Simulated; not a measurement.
Input file:

```
crystal:
  lattice:
    - [-4.6569520784, 2.7476093019, -0.0029218795]
    - [-4.6569520784, -2.7476093019, -0.0029218795]
    - [2.9230375738, 0.0, 9.700482087]
  atoms:
    - { symbol: Hf, position: [0.5431557934, 0.079193602, 0.2135090056] }
    - { symbol: Hf, position: [0.0431557934, 0.579193602, 0.7135090056] }
    - { symbol: Hf, position: [0.1857127204, 0.6642653268, 0.0354005865] }
    - { symbol: Hf, position: [0.6857127204, 0.1642653268, 0.5354005865] }
    - { symbol: Hf, position: [0.329193602, 0.7931557934, 0.4635090056] }
    - { symbol: Hf, position: [0.829193602, 0.2931557934, 0.9635090056] }
    - { symbol: Hf, position: [0.9142653268, 0.4357127204, 0.2854005865] }
    - { symbol: Hf, position: [0.4142653268, 0.9357127204, 0.7854005865] }
    - { symbol: "N", position: [0.3271079645, 0.4186522053, 0.3676870173] }
    - { symbol: "N", position: [0.8271079645, 0.9186522053, 0.8676870173] }
    - { symbol: "N", position: [0.1686522053, 0.0771079645, 0.1176870173] }
    - { symbol: "N", position: [0.6686522053, 0.5771079645, 0.6176870173] }
    - { symbol: "N", position: [0.581218859, 0.3807851052, 0.1265268462] }
    - { symbol: "N", position: [0.081218859, 0.8807851052, 0.6265268462] }
    - { symbol: "N", position: [0.6307851052, 0.831218859, 0.3765268462] }
    - { symbol: "N", position: [0.1307851052, 0.331218859, 0.8765268462] }
    - { symbol: O, position: [0.8802100823, 0.6896993413, 0.1318760444] }
    - { symbol: O, position: [0.3802100823, 0.1896993413, 0.6318760444] }
    - { symbol: O, position: [0.9396993413, 0.1302100823, 0.3818760444] }
    - { symbol: O, position: [0.4396993413, 0.6302100823, 0.8818760444] }
basis:
  ecutwfc: 420
kpoints:
  mp_grid: { grid: [6, 6, 3] }
hamiltonian:
  xc: pbesol
scf:
  occupations: { method: gaussian, width: 0.05 }
output:
  forces: true
  stress: true
  eigenvalues: true
  write_density: true
  write_potential: true
  elf: true
  volumetric_format: npy
```

Launched as:

```sh
dft run input.yaml --threads 2 --pin off --max-ram 5120MiB --backend cpu --events-out ev --progress --plain --runs-dir out
```

Space group Cc; a structure from a database of computed crystals, not necessarily the ambient phase.

Level of theory: DFT PBEsol, scalar-relativistic, plane waves, PAW.

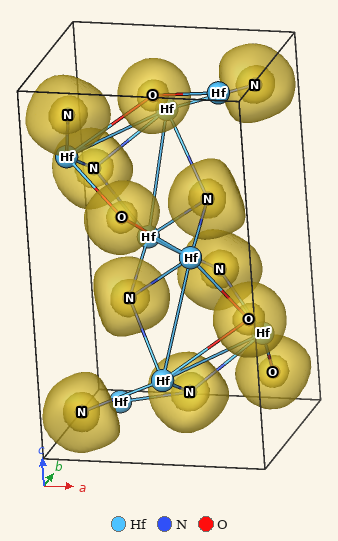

Hf2N2O. Isosurface of the ELF at 0.7 (yellow), seen slightly off an axis. Core shells and regions of very low density are left out. Sticks mark near contacts.

Core electrons are frozen (PAW), and the valence fields are smoothed inside the atomic spheres.

### Describe the localisation domains.

At this value the surface marks out eight regions wrapped around N (the valence shell of each) and four regions wrapped around O (the valence shell of each), counted in one cell of 20 atoms. Any copies at cell faces, edges or corners count once. Along the contacts the grid gives the following. Hf–N (2.02 Å): the ELF peaks at about 0.85 in the valence shell of N, 0.6 Å from its nucleus, and is about 0.25 at the midpoint; no shared electron pair shows on this line. Hf–O (2.05 Å): the ELF peaks at about 0.85 in the valence shell of O, 0.6 Å from its nucleus, and drops to about 0.20 between the two atoms (no localised pair shows between them).

### Metal or insulator at this level of theory?

It is gapped, with a Kohn–Sham gap of 2.4 eV on the k-point mesh (the band edges may lie off the mesh, which would make the gap smaller).

The PBEsol single point behind this (20 atoms in its input) took 1.7 min of wall time on 2 threads of AMD EPYC 7R43 (Zen 3), with a peak memory of 1.4 GiB. The host was shared with other jobs. The program was a development build.
